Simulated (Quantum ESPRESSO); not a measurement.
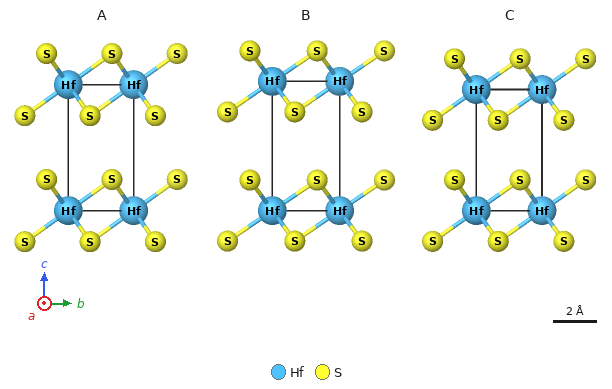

3 geometries from one relaxation of solid HfS₂ (set up in P-3m1), in shuffled order. The picture is a ball-and-stick view of the cell of the calculation, seen along the a axis.

The run lets cell and atoms move.

Level of theory: Kohn-Sham DFT of a periodic cell, LDA, PseudoDojo 0.4.1 SR LDA standard in Quantum ESPRESSO. (plane-wave cutoff 789.1 eV; k-point mesh 8 × 8 × 5; occupations fermi-dirac; smearing width 0.05 eV; no spin polarisation)

Order the frames from highest to lowest energy.

Answer. B, A, C. They are steps 0, 8, 14, at +26.2 meV per atom, +4.0 meV per atom relative to the last. The largest moves relative to the cell, 0.10 Å, are those of S atoms. Hf stays in place. Cell: a = b 3.640 → 3.550 Å (−2.5 %), c 6.056 → 5.674 Å (−6.3 %). Volume −10.9 %. Some distances before and after: Hf–S 2.541 → 2.506 Å. The space group stays P-3m1 (No. 164). Over 14 geometry steps the energy falls by 26.2 meV per atom. The largest force component goes from 0.3 to 0.00031 eV/Å. The pressure goes from −4.60 to 0.00 GPa. The run took 10 min on 1 thread of Arm Neoverse V1 (shared host), peak memory 0.11 GiB.

Quantum ESPRESSO was version 7.5.
